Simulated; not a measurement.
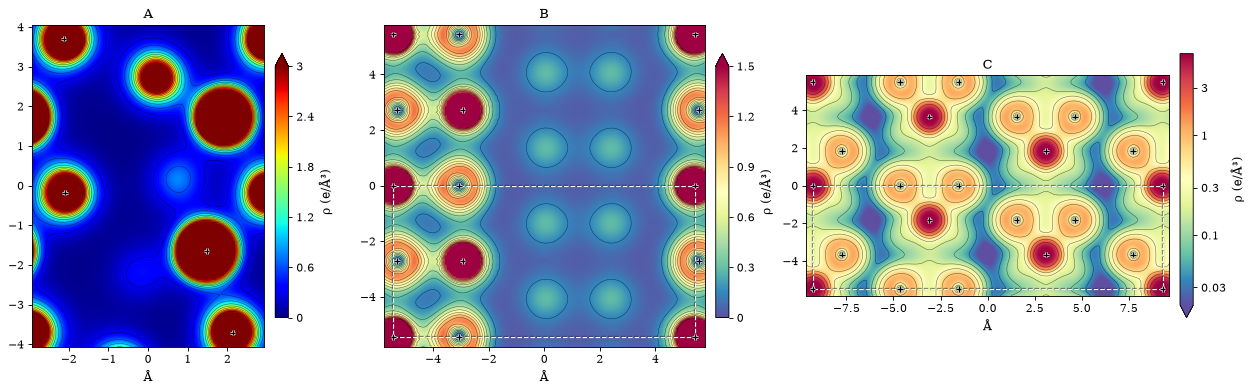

The valence electron density of 3 systems, each on a plane through atoms (crosses mark nuclei in the plane).

Level of theory: DFT, PBE, plane waves, PAW.

System 1: GeS, the (101) plane of the conventional cell. Space group Cmcm; a structure from a database of computed crystals, not necessarily the ambient phase; started from the database structure prototype, which need not be the ambient phase; computed pressure about 2 GPa in this cell.

```
Ge S
1.0
     3.85301    0.00000    0.00000
     0.00000   10.85368    0.00000
     0.00000    0.00000    3.84258
Ge S
4 4
Direct
  0.00000 0.13547 0.75000
  0.50000 0.63547 0.75000
  0.00000 0.86453 0.25000
  0.50000 0.36453 0.25000
  0.00000 0.35248 0.75000
  0.50000 0.85248 0.75000
  0.00000 0.64752 0.25000
  0.50000 0.14752 0.25000
```

System 2: MoS₂, the (110) plane of the conventional cell. Space group R3m; started from the measured structure prototype, which need not be the ambient phase; computed pressure about 2 GPa in this cell; computed without spin polarisation.

```
Mo S
1.0
     3.17518    0.00000    0.00000
    -1.58759    2.74979    0.00000
     0.00000    0.00000   18.58178
Mo S
3 6
Direct
  0.00000 0.00000 0.00010
  0.66667 0.33333 0.33343
  0.33333 0.66667 0.66676
  0.00000 0.00000 0.24979
  0.66667 0.33333 0.58312
  0.33333 0.66667 0.91646
  0.33333 0.66667 0.08378
  0.00000 0.00000 0.41711
  0.66667 0.33333 0.75045
```

System 3: HfO₂, the (011) plane of the conventional cell. Space group P2₁/c; started from the measured structure prototype, which need not be the ambient phase.

```xyz
12
Lattice="5.1611 0.0000 -0.0158 0.0000 5.2119 0.0000 -0.8820 0.0000 5.2791" Properties=species:S:1:pos:R:3 pbc="T T T"
Hf    1.2394    0.2235    1.0956
Hf    3.4807    2.8295    1.5281
Hf    3.0397    4.9883    4.1676
Hf    0.7984    2.3824    3.7352
O     1.8978    3.9465    2.5091
O     2.8223    1.3405    0.1147
O     2.3813    1.2654    2.7542
O     1.4568    3.8713    5.1486
O     0.0391    1.7127    1.8385
O     4.6810    4.3186    0.7852
O     4.2400    3.4992    3.4247
O    -0.4019    0.8933    4.4781
```

Match each panel to its system.

Panel A is system 3, HfO₂: the plane holds Hf and O. Hf–O (2.16 Å): ρ is about 0.63 e/Å³ halfway. Panel B is system 1, GeS: the plane holds Ge and S. Ge–S (2.36 Å): ρ at the midpoint is about 0.56 e/Å³. Panel C is system 2, MoS₂: the plane holds Mo and S. Mo–S (2.40 Å): ρ at the midpoint is about 0.61 e/Å³.

Wall time of the runs: PBE band structure (2 runs, 3 to 4 atoms), 8.1 to 8.9 s each on 2 threads; PBE relaxation (12 atoms), 75 s on 4 threads. They ran on Arm Neoverse V1. Launch command of the longest: `dft run input.yaml --threads 4 --pin off --max-ram 7372MiB --backend cpu --events-out ev --progress --plain --runs-dir out`. Each time covers all that its run computed. The hosts were shared with other jobs. The program was a development build.
